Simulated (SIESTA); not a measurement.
**Energy of NiSb along an even scaling of the cell**

System: NiSb (P6₃/mmc, 4 atoms in the cell).
Method: Kohn-Sham DFT of a periodic cell, PBEsol, PseudoDojo 0.4 standard, converted to PSML, spin-polarised (SIESTA 5.4.2).

The 7 runs differ only in the geometry, by an even scaling of the cell at fixed fractional positions. The structure derives from an entry of the Crystallography Open Database.

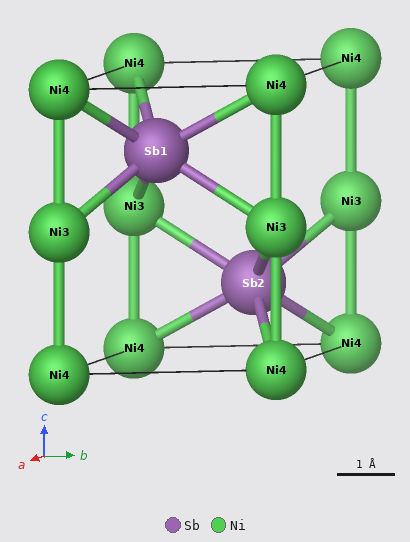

Figure 1. The structure of run 4 (ball-and-stick view of the cell of the calculation, seen slightly off an axis; atoms are numbered from 1 in the order of the input). An atom can appear more than once, as a periodic image.

**Input of run 4**
```
SystemName                      Breithauptite
SystemLabel                     NiSb
NumberOfSpecies                 2
NumberOfAtoms                   4
%block ChemicalSpeciesLabel
  1  51 Sb
  2  28 Ni
%endblock ChemicalSpeciesLabel

LatticeConstant                 1.0 Ang
%block LatticeVectors
     3.9280000000     0.0000000000     0.0000000000
    -1.9640000000     3.4017477861     0.0000000000
     0.0000000000     0.0000000000     5.1200000000
%endblock LatticeVectors
AtomicCoordinatesFormat         Fractional
%block AtomicCoordinatesAndAtomicSpecies
     0.6666666667     0.3333333333     0.7500000000  1  Sb
     0.3333333333     0.6666666667     0.2500000000  1  Sb
     0.0000000000     0.0000000000     0.5000000000  2  Ni
     0.0000000000     0.0000000000     0.0000000000  2  Ni
%endblock AtomicCoordinatesAndAtomicSpecies

%block kgrid.MonkhorstPack
    8   0   0  0.0
    0   8   0  0.0
    0   0   5  0.0
%endblock kgrid.MonkhorstPack
XC.Functional                   GGA
XC.Authors                      PBEsol
PAO.BasisSize                   DZP
PAO.EnergyShift                 0.003 Ry
Mesh.Cutoff                     800 Ry
Spin                            polarized
%block DM.InitSpin
    1   0.000
    2   0.000
    3   1.000
    4   1.000
%endblock DM.InitSpin
OccupationFunction              FD
ElectronicTemperature           0.05 eV
MaxSCFIterations                200
SCF.MustConverge                false
SCF.Mixer.Method                Pulay
SCF.Mixer.Weight                0.1
SCF.Mixer.History               10
SCF.DM.Tolerance                5.0e-05
SCF.H.Tolerance                 1.0e-03 eV
WriteForces                     true
Charge.Mulliken                 end
%block PAO.Basis
  Sb 4
  n=5 0 2
    5.972 0.000
  n=5 1 2
    7.842 0.000
  n=4 2 2
    3.490 0.000
  n=5 2 1
    7.842
  Ni 5
  n=3 0 2
    2.437 0.000
  n=4 0 2
    7.067 0.000
  n=3 1 2
    2.721 0.000
  n=4 1 1
    7.067
  n=3 2 2
    4.466 0.000
%endblock PAO.Basis
```

Command:
```bash
siesta NiSb.fdf > NiSb.out 2>&1
```

Run 5 differs from it as follows:
```diff
-     3.9280000000     0.0000000000     0.0000000000
-    -1.9640000000     3.4017477861     0.0000000000
-     0.0000000000     0.0000000000     5.1200000000
+     3.9540140032     0.0000000000     0.0000000000
+    -1.9770070016     3.4242765737     0.0000000000
+     0.0000000000     0.0000000000     5.1539082729
```

**Results, with one run withheld**

```csv
run,volume per atom (Å³),"free energy per atom, from the lowest run given (meV)",pressure (GPa)
1,16.077,24.91,8.68
2,16.419,10.13,5.28
3,16.761,2.08,2.35
4,17.103,0.00,−0.32
5,17.446,?,?
6,17.788,11.42,−4.75
7,18.130,23.41,−6.50
```

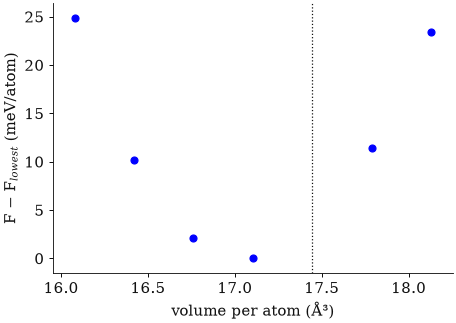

Figure 2. Free energy per atom of the runs given; the dotted line marks run 5.

Fit the runs given and predict run 5.

A cubic polynomial in V^(−2/3) (the Birch–Murnaghan form), fitted to the 6 runs given, misses them by at most 0.07 meV per atom. With x = V^(−2/3) − 0.15113 Å⁻², it reads F = 0.040231 + 264.66 x + 6.634e+05 x² + 2.901e+06 x³ (meV per atom). At run 5 it gives 3.38 meV per atom, and the run itself gives 3.36. The slope of the fit gives a pressure −dF/dV of −2.69 GPa there, and the run prints −2.72 GPa. The fit has its minimum at 17.054 Å³ per atom, where V d²F/dV² gives 126 GPa. Cell shape and fractional positions are held, so this is the stiffness under even scaling; the relaxed bulk modulus wasn't computed.

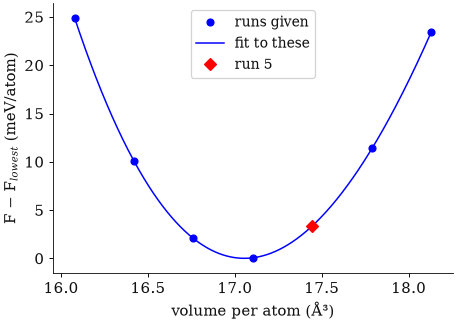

Figure 3. The fit and the withheld run.

**Some lines of the output (run 5)**
```
[...]
outcell: Cell volume (Ang**3)        :     69.7820
stepf: Fermi-Dirac step function
siesta: Etot    =    -14061.375397
siesta: FreeEng =    -14061.395575
        iscf     Eharris(eV)        E_KS(eV)     FreeEng(eV)     dDmax    Ef(eV) dHmax(eV)
siesta: E_KS(eV) =           -14064.1123
siesta: E_KS - E_eggbox =    -14064.1123
siesta: Etot    =    -14064.112310
siesta: FreeEng =    -14064.135077
siesta:         Fermi =      -4.483402
siesta: Cell volume =         69.782050 Ang**3
    Orbital volume contribution        =           3.724843 eV
```

Notes: Points of doubt noted for this run: mulliken charges of long orbitals. With a small basis of atomic orbitals these values can differ much from converged plane-wave results.

Cost: 7 timed runs behind this (PBEsol single point; inputs of 4 atoms) took 2.6 to 2.8 min of wall time each (median 2.7 min), on one thread of Intel Xeon 6975P-C (Granite Rapids). The hosts were shared with other jobs, which can slow a run.
